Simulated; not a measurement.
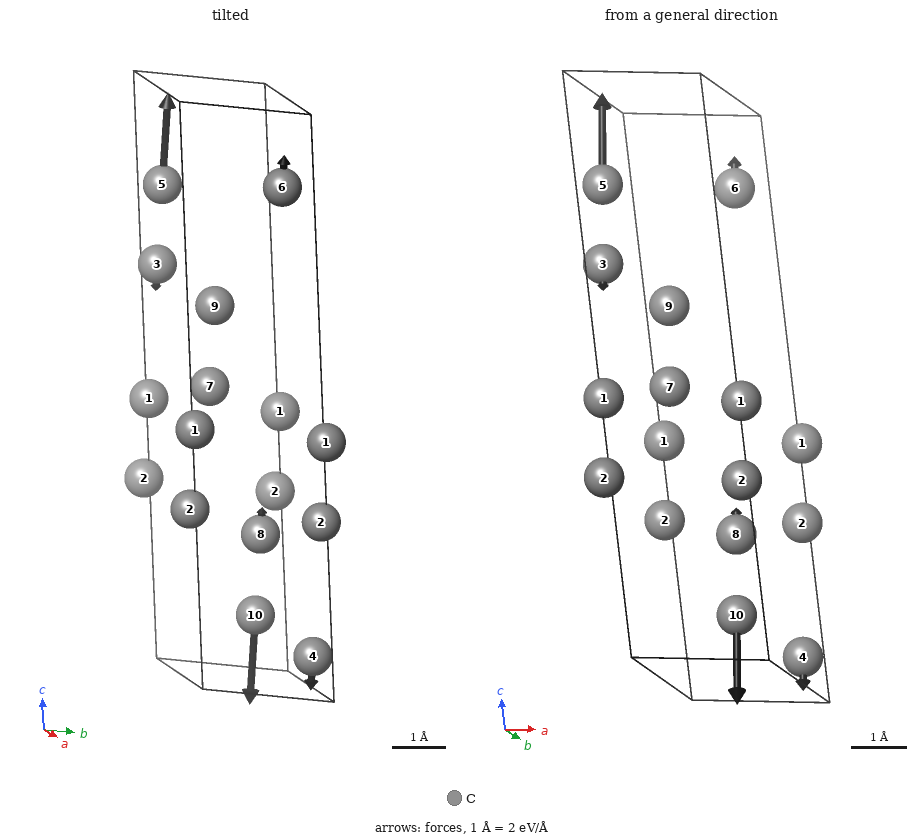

View slightly off an axis and from a general direction, drawn as a spheres-only model. Lines trace the edges of the simulation cell. The arrows are the computed forces on the atoms.

System: C. All computed values are from the program, DFT PBE, scalar-relativistic, plane waves, PAW. Settings: a cutoff energy of 420 eV, k-points on a 10×10×3 grid, Gaussian smearing of 0.05 eV, no spin polarisation.

Could this be the end point of a relaxation?

No. The atoms still feel forces of up to about 2.9 eV/Å, far above a usual threshold of 0.01 to 0.03 eV/Å.

The model was built from an entry, possibly a prediction, of the Crystallography Open Database. The crystal was then opened or pressed together across a cut. It was the input of a calculation with the program.

Timing: the PBE single point behind this (10 atoms in its input) took 7.2 s on 2 threads of Arm Neoverse V1, with a peak memory of 0.36 GiB. The host was shared with other jobs. The program was a development build.
